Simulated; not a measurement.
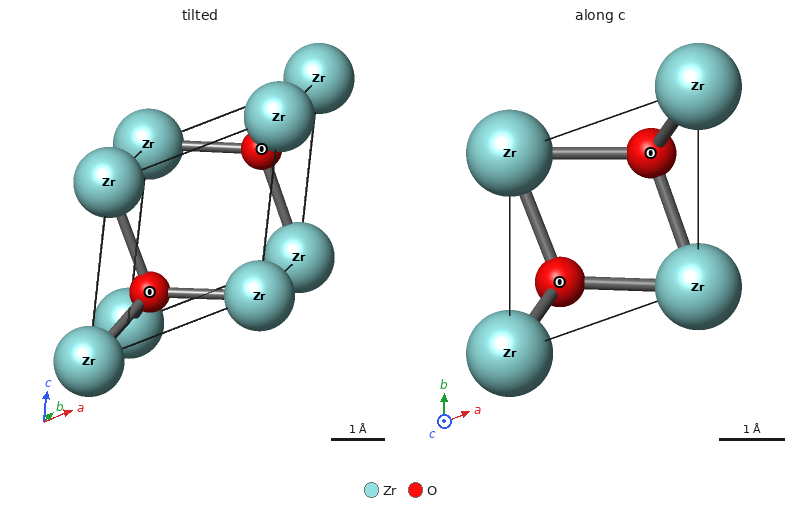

View slightly off an axis and along the c axis, drawn as a ball-and-stick model. Lines trace the edges of the simulation cell.

Input used:
```yaml
crystal:
  lattice:
    - [0.0, 2.535, 2.535]
    - [2.535, 0.0, 2.535]
    - [2.535, 2.535, 0.0]
  atoms:
    - { symbol: Zr, position: [0.0, 0.0, 0.0] }
    - { symbol: O, position: [0.2677514793, 0.2677514793, 0.2322485207] }
    - { symbol: O, position: [0.75, 0.75, 0.75] }
basis:
  ecutwfc: 420
kpoints:
  mp_grid: { grid: [8, 8, 8] }
hamiltonian:
  xc: pbesol
scf:
  occupations: { method: gaussian, width: 0.02 }
output:
  forces: true
  stress: true
  eigenvalues: true
```

Level of theory and settings: DFT PBEsol, scalar-relativistic, plane waves, PAW, a cutoff energy of 420 eV, an 8×8×8 grid in reciprocal space, Gaussian smearing of 0.02 eV, no spin polarisation.

**Is the electronic structure metallic or gapped?**

An insulator at this level, with a gap of 3.31 eV on the k-mesh (the true edges may lie between mesh points, so the gap can be somewhat smaller).

**What is the computed pressure?**

The computed pressure is -0.2 GPa (stretched: it would shrink). The stress isn't hydrostatic: its largest component is 3.1 GPa in size.

Its origin is a structure as deposited in the Crystallography Open Database. The cell was then strained or its atoms displaced on purpose. A calculation with the program used it as input.

At this level of theory the cell isn't at rest (forces up to 1.0 eV/Å), so its distances can differ from those at equilibrium, the more so the softer the solid.

The PBEsol single point behind this (3 atoms in its input) took 3 s of wall time on one thread (processor not recorded). The program was a development build.
